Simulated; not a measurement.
## Geometry relaxation of ZrP (part 1 of 2)

System: ZrP (P6₃/mmc, 8 atoms in the cell).
Method: DFT, PBE, plane waves, PAW, no spin polarisation.

The structure derives from a Materials Project entry. Figures and captions count atoms from 1; the log counts them from 0 in places.

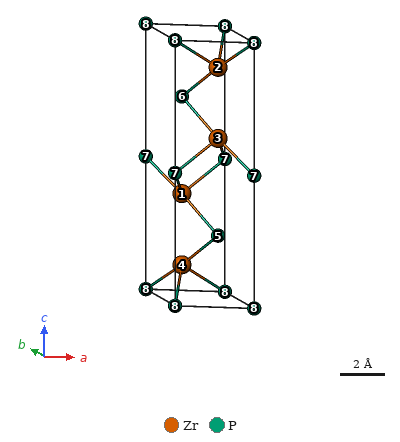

Figure 1. The input geometry (ball-and-stick view of the cell of the calculation, seen slightly off an axis; atoms are numbered from 1 in the order of the input).

The input
```yaml
crystal:
  lattice:
    - [3.7002275062, 0.0, 0.0]
    - [-1.8501137531, 3.2044910201, 0.0]
    - [0.0, 0.0, 12.6019799079]
  atoms:
    - { symbol: Zr, position: [0.3333333333, 0.6666666667, 0.3839728758] }
    - { symbol: Zr, position: [0.6666666667, 0.3333333333, 0.8839728758] }
    - { symbol: Zr, position: [0.6666666667, 0.3333333333, 0.6160271242] }
    - { symbol: Zr, position: [0.3333333333, 0.6666666667, 0.1160271242] }
    - { symbol: P, position: [0.6666666667, 0.3333333333, 0.25] }
    - { symbol: P, position: [0.3333333333, 0.6666666667, 0.75] }
    - { symbol: P, position: [0.0, 0.0, 0.5] }
    - { symbol: P, position: [0.0, 0.0, 0.0] }
basis:
  ecutwfc: 420
kpoints:
  mp_grid: { grid: [6, 6, 2] }
hamiltonian:
  xc: pbe
scf:
  occupations: { method: fermi_dirac, width: 0.15 }
output:
  forces: true
  stress: true
  eigenvalues: true
  write_density: true
  write_potential: true
  elf: true
  volumetric_format: npy
relax:
  adjacent_minimum: "off"
  f_tol: 0.001
  max_steps: 60
  cell: { stress_tol: 0.01 }
```

Hardware: 1 thread of Intel Xeon @ 2.90GHz (Ice Lake), 32 GiB of memory available, shared host.

Run as:
```bash
dft run input.yaml --threads 1 --pin off --max-ram 2560MiB --backend cpu --events-out ev --progress --plain --runs-dir out
```

What the program printed
```
band count auto-derived: 44 (N_el = 68.0; filled up to band 34; 42 by the electrons, moments and atoms)
Engine: dft, x86_64-unknown-linux-gnu
Pseudopotentials: kind: paw
Pseudopotential: Zr, paw, valence charge 12, recommended cutoff 420 eV (normal), Zr.paw
Pseudopotential: P, paw, valence charge 5, recommended cutoff 420 eV (normal), P.paw
Functional definition: PBE
  parameter kappa = 0.804
  parameter beta = 0.06672455060314922
  exchange = pbe_x(kappa = kappa, mu = beta*pi^2/3)
  correlation = pbe_c(beta = beta)
Crystal: 8 atoms, lattice volume = 149.426 Å³
Basis set: ecut = 420 eV, 2947 PW (Γ), exchange–correlation on 50×50×180 points (8 copies of the dense FFT grid, shifted against one another)
Bands: 44, of which v1, the nominal top of the filled ones, is band 34 counted from 1 (33 counted from 0)
Symmetry: 24 space group operations
Space group: P63/mmc (ITA 194), of the structure as read, at distance tolerance 5.3e-5 Å
k-points: 14 of 72
Non-local potential: Zr, projectors of the file, l = 0: 3, l = 1: 2, l = 2: 2, l = 3: 2
Non-local potential: P, projectors of the file, l = 0: 2, l = 1: 2, l = 2: 2
PAW form: soft (Blöchl's): semilocal exchange-correlation on the pseudo side does not see the compensation charge
PAW one-centre angular grid: Zr, 590 points (default); XC on 64 Gauss nodes
PAW one-centre angular grid: P, 110 points (default); XC on 64 Gauss nodes
Initial density: superposition of atomic densities (neutral atoms: chi_scale 0, normalization atom), corrected by the library's trained network
Initial wavefunctions: pseudopotential atomic-orbital guess
Functional: x = pbe(κ = 0.804, μ = 0.2195149727645171), c = pbe(β = 0.06672455060314922)
SCF iter   1: F=—  HF=-19769.598565 eV  |F-HF|=—  |Δ(HF+E_count)|=         —  Δρ=2.39e-3  dr2=2.31e-2  ethr=1.77e-3  ⟨swp⟩=7.3  Hψ=2689  notcnv=0
preconditioner: auto → Kerker (q_TF=auto, 2.393 Å⁻¹)  [metal: Δε(μ)=0.059 eV  Ē_g=6.704 eV  σ=0.150 eV  W_gap=0.10  n_scr=38 (ndim 8)  ℏωp=18.2 eV  f_vac=0.000  D(μ)=2.33/eV (n_scr^D=6)]
SCF iter   2: F=—  HF=-19769.595753 eV  |F-HF|=—  |Δ(HF+E_count)|=   2.81e-3  Δρ=1.37e-3  dr2=8.50e-3  ethr=3.40e-5  ⟨swp⟩=2.0  Hψ=777  notcnv=0
SCF iter   3: F=—  HF=-19769.594894 eV  |F-HF|=—  |Δ(HF+E_count)|=   8.59e-4  Δρ=3.28e-4  dr2=4.41e-4  ethr=1.25e-5  ⟨swp⟩=2.0  Hψ=774  notcnv=0
SCF iter   4: F=—  HF=-19769.594822 eV  |F-HF|=—  |Δ(HF+E_count)|=   7.14e-5  Δρ=9.36e-5  dr2=2.55e-5  ethr=6.49e-7  ⟨swp⟩=2.1  Hψ=881  notcnv=0
SCF iter   5: F=—  HF=-19769.594833 eV  |F-HF|=—  |Δ(HF+E_count)|=   1.10e-5  Δρ=2.87e-5  dr2=1.83e-6  ethr=3.74e-8  ⟨swp⟩=2.2  Hψ=1051  notcnv=0
SCF iter   6: F=—  HF=-19769.594833 eV  |F-HF|=—  |Δ(HF+E_count)|=   2.73e-7  Δρ=8.00e-6  dr2=1.58e-7  ethr=2.69e-9  ⟨swp⟩=2.0  Hψ=952  notcnv=0
SCF iter   7: F=-19769.594833 eV  HF=-19769.594833 eV  |F-HF|=6.08e-10  |Δ(HF+E_count)|=   1.78e-8  Δρ=2.16e-6  dr2=5.90e-9  ethr=1.47e-10  ⟨swp⟩=11.6  Hψ=4141  notcnv=0
SCF 1 converged in 7 iterations: F = -19769.594833 eV  dr2 = 5.90e-9
  greatest PAW one-centre occupation: 0.996 electrons in one spin orbital (limit 2), on the Zr atom at site 3 (counted from 0), in its partial waves of l = 0
relax step   1: F+E_penalty+E_count = -19769.59483339 eV  Δ(F+E_penalty+E_count) = +0.000e0 eV  max|allowed force component| = 6.940e-3 eV/Å  Δτ_max = 0.0000 Å  P = +0.127 GPa  Ω = 149.426 Å³  (7 SCF iters, dr2 threshold 1.00e-7 eV, accepted)
Crystal: 8 atoms, lattice volume = 149.709 Å³
Initial density: handed on by an earlier stage of this run
Initial wavefunctions: those handed on with the density
iter 1 solved again at ethr=8.71e-8 eV; its pass at ethr=3.10e-3 eV (dr2=5.92e-5 eV) is discarded
SCF iter   1: F=—  HF=-19769.594756 eV  |F-HF|=—  |Δ(HF+E_count)|=         —  Δρ=1.47e-4  dr2=6.10e-5  ethr=8.71e-8  ⟨swp⟩=3.7  Hψ=3127  notcnv=0
preconditioner: auto → Kerker (q_TF=auto, 2.392 Å⁻¹)  [metal: Δε(μ)=0.050 eV  Ē_g=6.707 eV  σ=0.150 eV  W_gap=0.08  n_scr=38 (ndim 8)  ℏωp=18.2 eV  f_vac=0.000  D(μ)=2.35/eV (n_scr^D=6)]
SCF iter   2: F=—  HF=-19769.594759 eV  |F-HF|=—  |Δ(HF+E_count)|=   2.88e-6  Δρ=8.54e-5  dr2=2.22e-5  ethr=8.71e-8  ⟨swp⟩=1.2  Hψ=622  notcnv=0
SCF iter   3: F=—  HF=-19769.594753 eV  |F-HF|=—  |Δ(HF+E_count)|=   6.44e-6  Δρ=1.30e-5  dr2=6.40e-7  ethr=3.27e-8  ⟨swp⟩=2.1  Hψ=855  notcnv=0
SCF iter   4: F=-19769.594753 eV  HF=-19769.594753 eV  |F-HF|=1.06e-8  |Δ(HF+E_count)|=   1.32e-7  Δρ=4.67e-6  dr2=4.41e-8  ethr=9.73e-11  ⟨swp⟩=11.8  Hψ=4191  notcnv=0
SCF 2 converged in 4 iterations: F = -19769.594753 eV  dr2 = 4.41e-8
relax step   2: F+E_penalty+E_count = -19769.59475261 eV  Δ(F+E_penalty+E_count) = +8.077e-5 eV  max|allowed force component| = 4.435e-3 eV/Å  Δτ_max = 0.0003 Å  P = -0.108 GPa  Ω = 149.709 Å³  energy of the carried Pulay correction = -4.663e-5 eV  (4 SCF iters, dr2 threshold 6.62e-8 eV, rejected (line search))
Crystal: 8 atoms, lattice volume = 149.577 Å³
iter 1 solved again at ethr=2.38e-8 eV; its pass at ethr=3.10e-3 eV (dr2=1.62e-5 eV) is discarded
SCF iter   1: F=—  HF=-19769.594890 eV  |F-HF|=—  |Δ(HF+E_count)|=         —  Δρ=8.82e-5  dr2=1.70e-5  ethr=2.38e-8  ⟨swp⟩=3.9  Hψ=3135  notcnv=0
preconditioner: auto → Kerker (q_TF=auto, 2.392 Å⁻¹)  [metal: Δε(μ)=0.020 eV  Ē_g=6.712 eV  σ=0.150 eV  W_gap=0.03  n_scr=38 (ndim 8)  ℏωp=18.2 eV  f_vac=0.000  D(μ)=2.34/eV (n_scr^D=6)]
SCF iter   2: F=—  HF=-19769.594902 eV  |F-HF|=—  |Δ(HF+E_count)|=   1.22e-5  Δρ=5.13e-5  dr2=6.08e-6  ethr=2.38e-8  ⟨swp⟩=1.1  Hψ=619  notcnv=0
SCF iter   3: F=—  HF=-19769.594899 eV  |F-HF|=—  |Δ(HF+E_count)|=   3.20e-6  Δρ=6.40e-6  dr2=1.11e-7  ethr=8.95e-9  ⟨swp⟩=2.0  Hψ=864  notcnv=0
SCF iter   4: F=—  HF=-19769.594899 eV  |F-HF|=—  |Δ(HF+E_count)|=   2.77e-8  Δρ=2.19e-6  dr2=7.21e-9  ethr=1.63e-10  ⟨swp⟩=2.1  Hψ=851  notcnv=0
SCF iter   5: F=—  HF=-19769.594899 eV  |F-HF|=—  |Δ(HF+E_count)|=  2.80e-10  Δρ=3.50e-7  dr2=3.16e-10  ethr=1.06e-11  ⟨swp⟩=2.4  Hψ=932  notcnv=0
SCF iter   6: F=—  HF=-19769.594899 eV  |F-HF|=—  |Δ(HF+E_count)|=  6.55e-11  Δρ=1.02e-7  dr2=3.33e-11  ethr=1.00e-12  ⟨swp⟩=1.6  Hψ=659  notcnv=0
SCF iter   7: F=-19769.594899 eV  HF=-19769.594899 eV  |F-HF|=3.64e-12  |Δ(HF+E_count)|=  7.28e-12  Δρ=2.56e-8  dr2=2.11e-12  ethr=1.00e-12  ⟨swp⟩=5.6  Hψ=2781  notcnv=0
SCF 3 converged in 7 iterations: F = -19769.594899 eV  dr2 = 2.11e-12
relax step   3: F+E_penalty+E_count = -19769.59489915 eV  Δ(F+E_penalty+E_count) = -6.576e-5 eV  max|allowed force component| = 1.114e-3 eV/Å  Δτ_max = 0.0002 Å  P = -0.002 GPa  Ω = 149.577 Å³  energy of the carried Pulay correction = -2.490e-5 eV  (7 SCF iters, accepted)
Crystal: 8 atoms, lattice volume = 149.573 Å³
iter 1 solved again at ethr=3.36e-10 eV; its pass at ethr=3.10e-3 eV (dr2=2.29e-7 eV) is discarded
SCF iter   1: F=—  HF=-19769.594886 eV  |F-HF|=—  |Δ(HF+E_count)|=         —  Δρ=6.19e-6  dr2=2.33e-7  ethr=3.36e-10  ⟨swp⟩=3.1  Hψ=2835  notcnv=0
preconditioner: auto → Kerker (q_TF=auto, 2.392 Å⁻¹)  [metal: Δε(μ)=0.019 eV  Ē_g=6.713 eV  σ=0.150 eV  W_gap=0.03  n_scr=38 (ndim 8)  ℏωp=18.2 eV  f_vac=0.000  D(μ)=2.34/eV (n_scr^D=6)]
SCF iter   2: F=—  HF=-19769.594900 eV  |F-HF|=—  |Δ(HF+E_count)|=   1.41e-5  Δρ=3.52e-6  dr2=8.39e-8  ethr=3.36e-10  ⟨swp⟩=1.3  Hψ=635  notcnv=0
SCF iter   3: F=—  HF=-19769.594900 eV  |F-HF|=—  |Δ(HF+E_count)|=   1.88e-8  Δρ=7.79e-7  dr2=4.12e-9  ethr=1.23e-10  ⟨swp⟩=2.1  Hψ=774  notcnv=0
SCF iter   4: F=—  HF=-19769.594900 eV  |F-HF|=—  |Δ(HF+E_count)|=   1.10e-9  Δρ=2.52e-7  dr2=1.20e-10  ethr=6.06e-12  ⟨swp⟩=2.1  Hψ=818  notcnv=0
SCF iter   5: F=-19769.594900 eV  HF=-19769.594900 eV  |F-HF|=0.00e0  |Δ(HF+E_count)|=  2.55e-11  Δρ=6.53e-8  dr2=1.07e-11  ethr=1.00e-12  ⟨swp⟩=6.4  Hψ=2667  notcnv=0
SCF 4 converged in 5 iterations: F = -19769.594900 eV  dr2 = 1.07e-11
relax step   4: F+E_penalty+E_count = -19769.59489998 eV  Δ(F+E_penalty+E_count) = -8.366e-7 eV  max|allowed force component| = 9.556e-5 eV/Å  Δτ_max = 0.0001 Å  P = +0.001 GPa  Ω = 149.573 Å³  energy of the carried Pulay correction = -2.421e-5 eV  (5 SCF iters, dr2 threshold 7.76e-11 eV, accepted)
Initial wavefunctions: pseudopotential atomic-orbital guess (no wavefunctions were taken with the density)
iter 1 solved again at ethr=2.10e-8 eV; its pass at ethr=3.10e-3 eV (dr2=1.43e-5 eV) is discarded
SCF iter   1: F=—  HF=-19769.594906 eV  |F-HF|=—  |Δ(HF+E_count)|=         —  Δρ=1.46e-6  dr2=4.83e-10  ethr=2.10e-8  ⟨swp⟩=5.2  Hψ=4754  notcnv=0
eigensolver tolerance schedule: the retry pair's looser diagonalisation over-reported the residual by 29539.05 of it (diagonalisation noise at 0.25 of the residual, at the tolerance the schedule requests for it); recorded, not acted on — ethr = c·dr2/N_el stays at c = 1.0e-1
SCF iter   2: F=—  HF=-19769.594924 eV  |F-HF|=—  |Δ(HF+E_count)|=   1.75e-5  Δρ=7.54e-7  dr2=9.83e-11  ethr=1.00e-12  ⟨swp⟩=4.1  Hψ=1852  notcnv=0
SCF iter   3: F=—  HF=-19769.594924 eV  |F-HF|=—  |Δ(HF+E_count)|=  4.04e-10  Δρ=2.55e-7  dr2=1.15e-11  ethr=1.00e-12  ⟨swp⟩=1.0  Hψ=616  notcnv=0
SCF iter   4: F=-19769.594924 eV  HF=-19769.594924 eV  |F-HF|=7.28e-12  |Δ(HF+E_count)|=  4.73e-11  Δρ=1.48e-8  dr2=3.09e-13  ethr=1.00e-12  ⟨swp⟩=8.8  Hψ=2772  notcnv=0
SCF 5 converged in 4 iterations: F = -19769.594924 eV  dr2 = 3.09e-13
  greatest PAW one-centre occupation: 0.996 electrons in one spin orbital (limit 2), on the Zr atom at site 2 (counted from 0), in its partial waves of l = 0
relax step   5: F+E_penalty+E_count = -19769.59492350 eV  Δ(F+E_penalty+E_count) = -2.352e-5 eV  max|allowed force component| = 9.845e-5 eV/Å  Δτ_max = 0.0000 Å  P = +0.002 GPa  Ω = 149.573 Å³  stress off target by 2.88e-3 GPa  SCF on the basis re-selected at this cell (its energy is not comparable with the rows above)  (4 SCF iters)
```

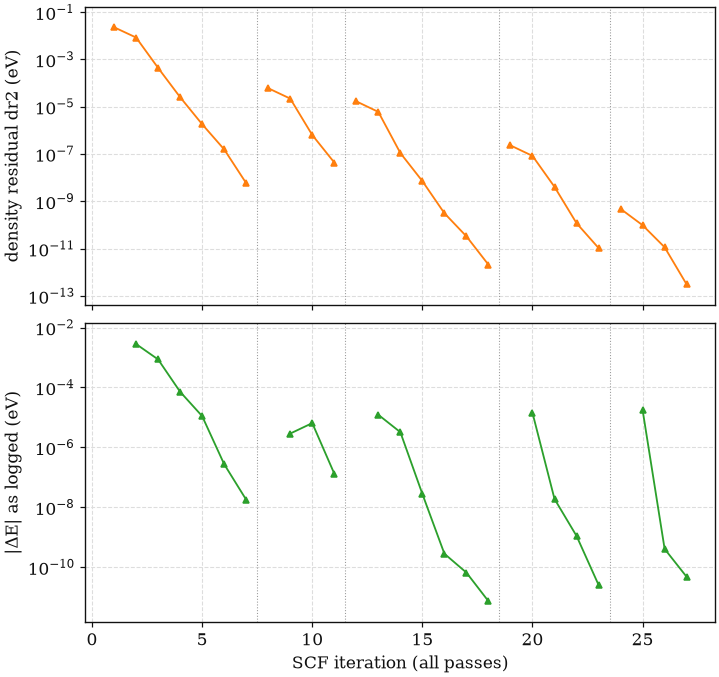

Figure 2. Convergence of the self-consistent field: density residual dr2 and size of the energy change against the SCF iteration. The dotted lines part the SCF passes of the relaxation: geometry steps, rejected trials and re-solves on a re-selected basis. The 5 passes take 4 to 7 iterations each, 27 in all.

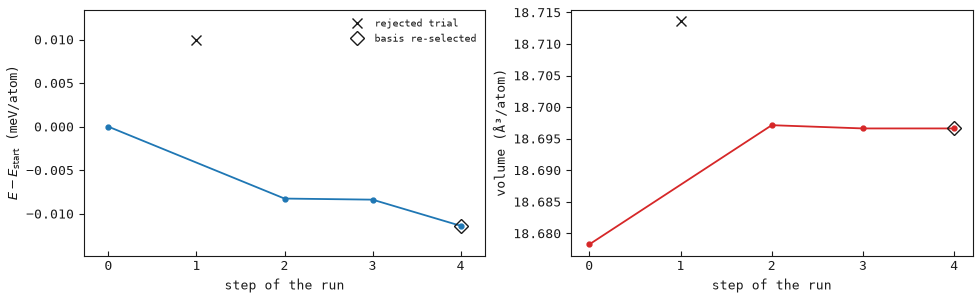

Figure 3. Progress of the relaxation, step by step (the first geometry is step 0 here and step 1 in the log). The atoms keep their places relative to the cell (all moves are under 0.005 Å). The energy falls by next to nothing (0.0 meV per atom) in 3 geometry steps. Largest force component: 0.0069 eV/Å at the start, under 0.0001 eV/Å at the end. The pressure goes from 0.13 to 0.00 GPa. The line search rejected the trial step at point 1 (counted from 0) and went back. A last SCF at the same geometry on a re-selected plane-wave basis shifts the energy by next to nothing (0.0 meV per atom).

Cost: the PBE cell relaxation behind this (8 atoms in its input) took 26 s on one thread of Intel Xeon Platinum 8375C (Ice Lake). The machine was shared, and the program was a development build.
